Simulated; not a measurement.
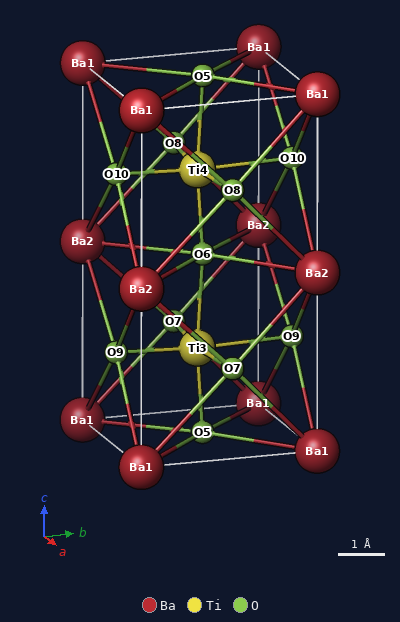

The structure (ball-and-stick view of the cell of the calculation, seen slightly off an axis; atoms are numbered from 1 in the order of the input).

**Mending a single-point calculation on BaTiO₃**

System: BaTiO₃ (R3m, 10 atoms in the cell).
Method of the first run: DFT, r2SCAN, plane waves, PAW, no spin polarisation.

The structure derives from an entry of the Crystallography Open Database. The run did not end well. Text and figures count atoms from 1; the logs count them from 0 in places.

The input, the first run:
```yaml
crystal:
  lattice:
    - [4.04014052, 0.0, 0.0]
    - [0.01128204, 4.04012034, 0.0]
    - [0.02256408, 0.02250353, 8.0802205]
  atoms:
    - { symbol: Ba, position: [0.0, 0.0, 0.0] }
    - { symbol: Ba, position: [0.0, 0.0, 0.5] }
    - { symbol: Ti, position: [0.488, 0.488, 0.244] }
    - { symbol: Ti, position: [0.488, 0.488, 0.744] }
    - { symbol: O, position: [0.5116, 0.5116, 0.00975] }
    - { symbol: O, position: [0.5116, 0.5116, 0.50975] }
    - { symbol: O, position: [0.0195, 0.5116, 0.2558] }
    - { symbol: O, position: [0.0195, 0.5116, 0.7558] }
    - { symbol: O, position: [0.5116, 0.0195, 0.2558] }
    - { symbol: O, position: [0.5116, 0.0195, 0.7558] }
  symmetry: { tolerance: 0.0003 }
kpoints:
  mp_grid: { grid: [5, 5, 3], shift: [0, 0, 0] }
magnetization:
  spin_polarized: false
scf:
  occupations: { method: fermi_dirac }
  max_iter: 2
hamiltonian:
  pseudopotentials: { kind: paw }
  xc: r2scan
basis:
  ecutwfc: 500
output:
  forces: true
  stress: true
  eigenvalues: true
```

Launched with:
```bash
dft run input.yaml --threads 1 --pin off --max-ram 2560MiB --backend cpu --events-out ev --progress --plain --runs-dir out
```

Hardware: 1 thread of Intel Xeon @ 2.80GHz (Skylake/Cascade Lake), 24 GiB of memory available, shared host.

Output, shortened to warnings, some set-up lines, iterations and results (the first run):
```
Warning: crystal.lattice misses the space group found at crystal.symmetry.tolerance 3.0e-4 in a digit that the deck types, which is why this is a warning: making the lattice exact moves one of its numbers by a whole unit of that number's last typed decimal, or more. The operation that it misses by the most changes a squared length by the fraction 2.23e-6. The run uses the lattice that is a …
Error: did not converge after 2 iterations: dr2 = 1.17e-1 (threshold 1.00e-7), under the density mixer `msr1`, which `scf.mixing.algorithm: auto` chose by the deck's other keys (type `scf.mixing.algorithm: msr1` to keep it); raise `scf.max_iter`, which need not help a stalled SCF, or adjust the mixing (`scf.mixing`) or, under a smearing, its width (`scf.occupations.width`, in either direction: …
Basis set: ecut = 500 eV, 3409 PW (Γ), exchange–correlation on 120×120×240 points (64 copies of the dense FFT grid, shifted against one another)
Symmetry: 4 space group operations
k-points: 24 of 75 (time reversal used)
Initial density: superposition of atomic densities (neutral atoms: chi_scale 0, normalization atom), corrected by the library's trained network
[...]
SCF iter   1: F=—  HF=-20367.466923 eV  |F-HF|=—  |Δ(HF+E_count)|=         —  Δρ=2.11e-2  dr2=7.49e-1  dr2_τ=4.72e-1  ethr=1.77e-3  ⟨swp⟩=5.5  Hψ=12465  notcnv=0
SCF iter   2: F=—  HF=-20367.666558 eV  |F-HF|=—  |Δ(HF+E_count)|=   2.00e-1  Δρ=1.16e-2  dr2=1.17e-1  dr2_τ=4.32e-2  ethr=9.37e-4  ⟨swp⟩=5.9  Hψ=8418  notcnv=0
Error: did not converge after 2 iterations: dr2 = 1.17e-1 (threshold 1.00e-7), under the density mixer `msr1`, which `scf.mixing.algorithm: auto` chose by the deck's other keys (type `scf.mixing.algorithm: msr1` to keep it); raise `scf.max_iter`, which need not help a stalled SCF, or adjust the …
```

Q: Diagnose this run and give a change of the input that cures it.

A: A setting was made wrong on purpose: too few SCF iterations. The cap is below what the field needs. The run did not converge: “did not converge after 2 iterations: dr2 = 1.17e-1 (threshold 1.00e-7), under the density mixer `msr1`, which `scf.mixing.algorithm: auto` chose by the deck's other keys (type `scf.mixing.algorithm: msr1` to keep it) …” Its last values aren't those of a finished run. Warnings of the run: the structure was made exactly symmetric.

A run of the same system that converges differs from this input as follows (lines with − go, lines with + come):
```diff
-  max_iter: 2
```

Output, shortened to warnings, some set-up lines, iterations and results (the second run):
```
Warning: crystal.lattice misses the space group found at crystal.symmetry.tolerance 3.0e-4 in a digit that the deck types, which is why this is a warning: making the lattice exact moves one of its numbers by a whole unit of that number's last typed decimal, or more. The operation that it misses by the most changes a squared length by the fraction 2.23e-6. The run uses the lattice that is a …
Basis set: ecut = 500 eV, 3409 PW (Γ), exchange–correlation on 120×120×240 points (64 copies of the dense FFT grid, shifted against one another)
Symmetry: 4 space group operations
k-points: 24 of 75 (time reversal used)
Initial density: superposition of atomic densities (neutral atoms: chi_scale 0, normalization atom), corrected by the library's trained network
[...]
SCF iter   1: F=—  HF=-20367.468004 eV  |F-HF|=—  |Δ(HF+E_count)|=         —  Δρ=2.10e-2  dr2=7.41e-1  dr2_τ=4.71e-1  ethr=1.77e-3  ⟨swp⟩=6.5  Hψ=5127  notcnv=0
SCF iter   2: F=—  HF=-20367.665472 eV  |F-HF|=—  |Δ(HF+E_count)|=   1.97e-1  Δρ=1.14e-2  dr2=1.09e-1  dr2_τ=4.19e-2  ethr=9.26e-4  ⟨swp⟩=3.8  Hψ=2556  notcnv=0  defer=49
SCF iter   3: F=—  HF=-20367.650510 eV  |F-HF|=—  |Δ(HF+E_count)|=   1.50e-2  Δρ=3.57e-3  dr2=1.16e-2  dr2_τ=8.49e-4  ethr=1.36e-4  ⟨swp⟩=2.0  Hψ=1774  notcnv=0  defer=49
SCF iter   4: F=—  HF=-20367.648941 eV  |F-HF|=—  |Δ(HF+E_count)|=   1.57e-3  Δρ=1.50e-3  dr2=2.14e-3  dr2_τ=3.25e-4  ethr=1.45e-5  ⟨swp⟩=2.0  Hψ=1868  notcnv=0  defer=49
SCF iter   5: F=—  HF=-20367.648650 eV  |F-HF|=—  |Δ(HF+E_count)|=   2.92e-4  Δρ=3.16e-4  dr2=1.01e-4  dr2_τ=8.33e-6  ethr=2.68e-6  ⟨swp⟩=2.5  Hψ=1785  notcnv=0  defer=49
SCF iter   6: F=—  HF=-20367.648648 eV  |F-HF|=—  |Δ(HF+E_count)|=   2.25e-6  Δρ=7.97e-5  dr2=1.00e-5  dr2_τ=5.98e-7  ethr=1.27e-7  ⟨swp⟩=2.3  Hψ=1840  notcnv=0  defer=49
SCF iter   7: F=—  HF=-20367.648648 eV  |F-HF|=—  |Δ(HF+E_count)|=   1.66e-7  Δρ=8.96e-6  dr2=7.99e-8  dr2_τ=2.00e-8  ethr=1.25e-10  ⟨swp⟩=8.4  Hψ=6385  notcnv=0
SCF iter   8: F=-20367.648648 eV  HF=-20367.648648 eV  |F-HF|=5.39e-8  |Δ(HF+E_count)|=   4.76e-8  Δρ=7.24e-6  dr2=6.56e-8  dr2_τ=6.48e-9  ethr=9.99e-11  ⟨swp⟩=2.0  Hψ=4119  …
SCF 1 converged in 8 iterations: F = -20367.648648 eV  dr2 = 6.56e-8
SCF converged after 8 iterations
Free energy (F): -20367.648648 eV
Harris-Foulkes:  -20367.648648 eV  (|F-HF|=5.39e-8)
Internal energy: -20367.648646 eV  (E = F + TS)
E sigma→0 (E₀):  -20367.648647 eV
Entropy (-TS):   -0.000001 eV (-0.000 meV/atom)
Fermi energy:    10.907580 eV
--- Per-component energies (eV) ---
  E_band       = -378.332458
  E_kinetic    = 1944.100219
  E_local      = -4294.126540  (includes V_loc(G=0)·N_el)
  E_nonlocal   = 399.170883
  E_hartree    = 1673.838848
  E_xc         = -949.493958
  E_vxc        = -1207.151271  (∫ρ·V_xc dr)
  E_paw        = -13569.815870  (= ΣΔE_a)
  E_vpaw       = -641.733610  (= ΣTr[D̂ρ^β])
  E_aug_tail   = 0.006248  (compensation charges beyond the density's cutoff)
  E_vtau       = 73.725981  (kinetic-family band-sum trace: ∫τ·v_τ [+ j·A + Jᵃ·Aᵃ] dr)
  E_ewald      = -5570.770747
  E_core_change = -0.557728  (= ΣΔE_core)
  E_smearing   = -0.000001  (= −TS)
  E_closure    = -0.000000  (closes the sum)
  Σ components = -20367.648648   (vs F -20367.648648, Δ=0.00e0)
--- Forces (eV/Å), atoms counted from 1 ---
  atom   1  Ba    -0.00799291    -0.00797063    -0.00810266
  atom   2  Ba    -0.00799291    -0.00797063    -0.00810266
  atom   3  Ti    -0.17172639    -0.17124754    -0.17427248
  atom   4  Ti    -0.17172639    -0.17124754    -0.17427248
  atom   5  O     -0.01331219    -0.01327504     0.20532296
  atom   6  O     -0.01331219    -0.01327504     0.20532296
  atom   7  O      0.20413283    -0.01161916    -0.01143078
  atom   8  O      0.20413283    -0.01161916    -0.01143078
  atom   9  O     -0.01104907     0.20416448    -0.01143081
  atom  10  O     -0.01104907     0.20416448    -0.01143081
  max |Σ_I F_I| component: 1.72e-4 eV/Å
--- Stress (GPa, compression-positive) ---
       -2.981818       0.082606       0.083177
        0.082606      -2.982279       0.082945
        0.083178       0.082946      -2.981765
  P = ⅓ Tr σ = -2.9820 GPa (-29.820 kbar)
```

The two runs side by side:

| quantity | the first run | the second run |
| --- | --- | --- |
| outcome | not converged | converged |
| free energy per atom (eV) | – | −2036.7649 |
| pressure (GPa) | – | −2.98 |
| volume per atom (Å³) | – | 13.19 |
| largest force (eV/Å) | – | 0.299 |
| SCF iterations | – | 8 |
| irreducible k-points | – | 24 |
| plane waves at Γ | – | 3409 |
| wall time (shared host) | 23 s | 38 s |

Notes on the second run: Warnings of the run: the structure was made exactly symmetric.
